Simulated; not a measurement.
## Electronic structure of YSi3Ni in real space

```
Y Si Ni
1.0
     3.87646    0.00000    0.00000
     0.00000   20.69799    0.00000
     0.00000    0.00000    3.88667
Y Si Ni
4 12 4
Direct
  0.00000 0.33092 0.50000
  0.50000 0.83092 0.50000
  0.00000 0.66908 0.50000
  0.50000 0.16908 0.50000
  0.00000 0.44349 0.00000
  0.50000 0.94349 0.00000
  0.00000 0.55651 0.00000
  0.50000 0.05651 0.00000
  0.00000 0.21760 0.00000
  0.50000 0.71760 0.00000
  0.00000 0.78240 0.00000
  0.50000 0.28240 0.00000
  0.00000 0.94352 0.50000
  0.50000 0.44352 0.50000
  0.00000 0.05648 0.50000
  0.50000 0.55648 0.50000
  0.00000 0.11027 0.00000
  0.50000 0.61027 0.00000
  0.00000 0.88973 0.00000
  0.50000 0.38973 0.00000
```

Space group Cmmm; a structure from a database of computed crystals, not necessarily the ambient phase; computed without spin polarisation.

The calculation used DFT LDA, scalar-relativistic, plane waves, PAW.

In a PAW calculation such maps are meaningful between the atoms, not at the nuclei.

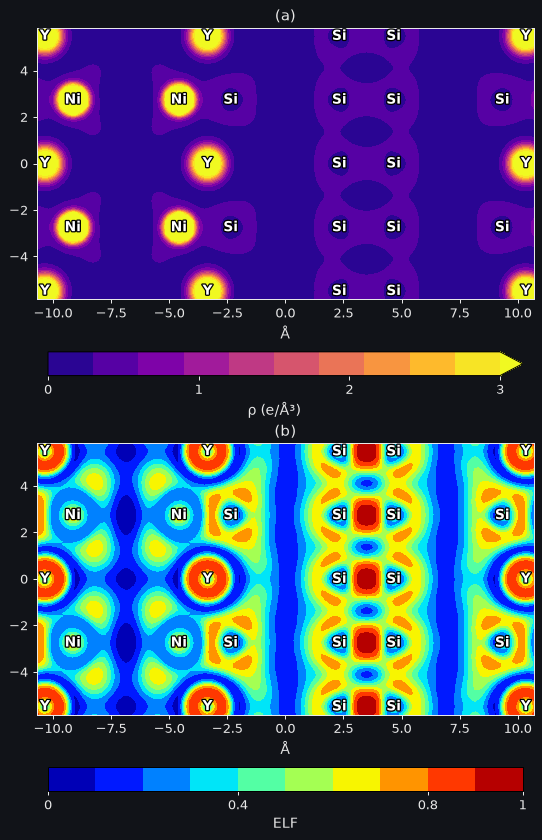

Figure 1. (a) valence electron density; (b) electron localisation function on the (101) plane of the conventional cell.

What does the map show?

- The plane passes through Y, Si and Ni nuclei.
- Si–Ni (2.22 Å): ρ is about 0.55 e/Å³ halfway; the ELF peaks at about 0.75 in the valence shell of Si, 0.8 Å from its nucleus, and is about 0.45 at the midpoint.
- Si–Si (2.34 Å): ρ at the midpoint is about 0.58 e/Å³; the ELF peaks at about 0.95 between the atoms.
- Y–Si (2.92 Å): ρ is about 0.2 e/Å³ halfway; the ELF peaks at about 0.70 in the valence shell of Si, 0.9 Å from its nucleus, and drops to about 0.15 between the two atoms.
- Y–Ni (3.00 Å): the density is about 0.19 e/Å³ at the midpoint; the ELF is about 0.20 at the midpoint (no localised pair shows between them).
- Between the atoms the lowest density in this plane is 0.05 e/Å³.
- The features right at Y and Ni lie inside the PAW spheres, where the map follows smoothed inner orbitals and isn't to be read closely.

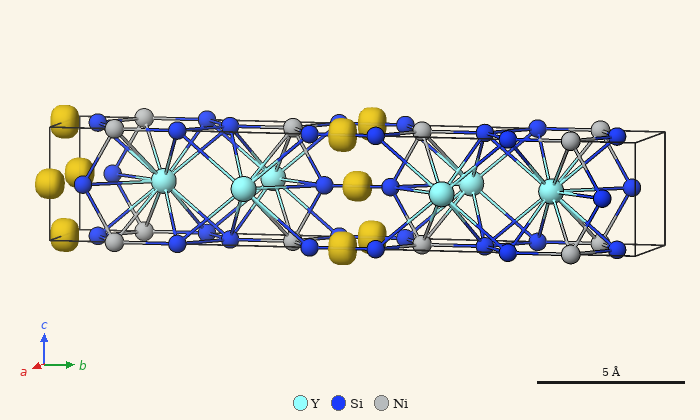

Figure 2. Isosurface of the ELF at 0.85 (yellow), seen at an oblique angle. Core shells and regions of very low density are left out. Sticks mark near contacts.

Where are the electrons localised?

The surface consists of four regions between bonded Si–Si atoms, counted in one cell of 20 atoms. Any copies at cell faces, edges or corners count once.

Does the calculation make it a metal, or give it a gap?

It has no gap at the Fermi level in this calculation.

What Bader charges does the calculation give?

Electrons move from Y towards Ni. Bader charges: Y +1.47, Si −0.67 to +0.16 and Ni −1.12 e.

Time and hardware: the LDA single point behind this (10 atoms in its input) took 6 min of wall time on 4 threads of Intel Xeon at 2.5 GHz (Skylake/Cascade Lake), with a peak memory of 2.9 GiB. The command was `dft run input.yaml --threads 4 --pin off --max-ram 10240MiB --backend cpu --events-out ev --progress --plain --runs-dir out`. The host was shared, and the program was a development build.
